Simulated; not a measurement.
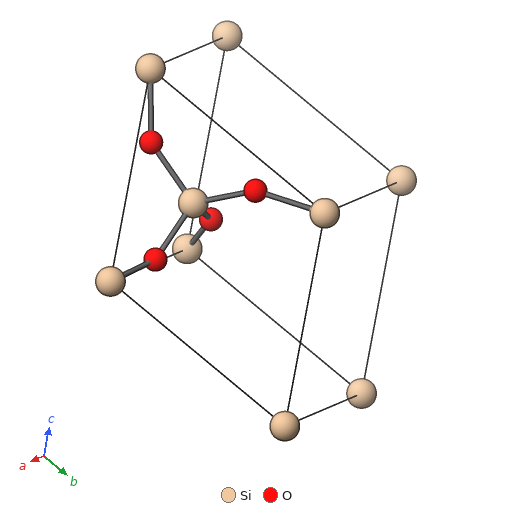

System: F on O in SiO₂. The picture shows the cell.

The given structure:
```yaml
crystal:
  lattice:
    - [-2.49090, 2.49090, 3.66770]
    - [2.49090, -2.49090, 3.66770]
    - [2.49090, 2.49090, -3.66770]
  atoms:
    - { symbol: Si, position: [0.00000, 0.00000, 0.00000] }
    - { symbol: Si, position: [0.75000, 0.25000, 0.50000] }
    - { symbol: O, position: [0.37500, 0.22140, 0.34640] }
    - { symbol: O, position: [0.97140, 0.62500, 0.84640] }
    - { symbol: O, position: [0.77860, 0.12500, 0.15360] }
    - { symbol: O, position: [0.87500, 0.02860, 0.65360] }
```

Method: plane-wave DFT with PAW datasets, no spin-orbit coupling: charge states of a defect in a supercell, each relaxed, energies with the Fermi level at the host's valence band top, point-charge and alignment terms added, levels over that top; states with a carrier in a band of the host get no energy and no level, and a charge is named only where none of them lies lower; host gap over the whole zone. Level: PBEsol.

- host atoms in supercell: 24
- wave cutoff: 420 eV
- k mesh: 2×2×2
- k shift: (0.5, 0.5, 0.5) (mesh steps)
- xc grid: 2
- gaussian smearing: 0.02 eV
- start displacement: 0 Å
- electrons started on: no chosen atoms
- host gap: 5.817 eV

What does the calculation give for the formation energy of each charge state against the Fermi level?

The stable charge changes at 5.42 eV (+1/0) above the valence band top. Of the charges run, the lowest is +1 at the valence band top, +1 at mid-gap and 0 at the conduction band bottom, 5.82 eV higher. With the Fermi level at mid-gap the formation energy is 1.4 eV against the elements' standard states.

```tsv
charge	formation energy with the Fermi level at the valence band top (eV)
+1	-1.48
0	3.93
```

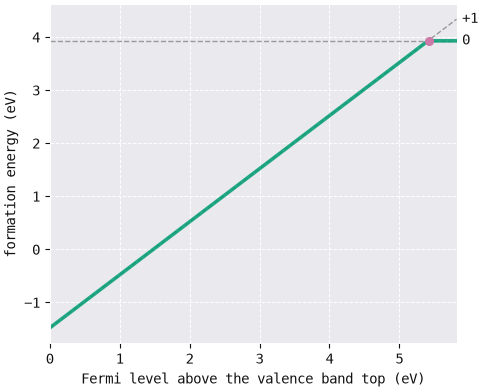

The thick line follows the lowest charge state; the axis spans the host's computed gap.

Caveats: no random start, atoms held to the supercell's symmetry; potential alignment in doubt; small supercell.

Wall time of the runs with 24 atoms in the input: PBEsol single point, 1.2 s; PBEsol relaxation (2 runs), 16 to 49 s each. They ran on 8 threads of Arm Neoverse V1. Launch command: `dft run input.yaml --threads 8 --pin off --max-ram 16384MiB --backend cpu --events-out ev --progress --plain --runs-dir out`. This isn't a like-for-like benchmark. The machines were shared, so the times are rough. The program was a development build.
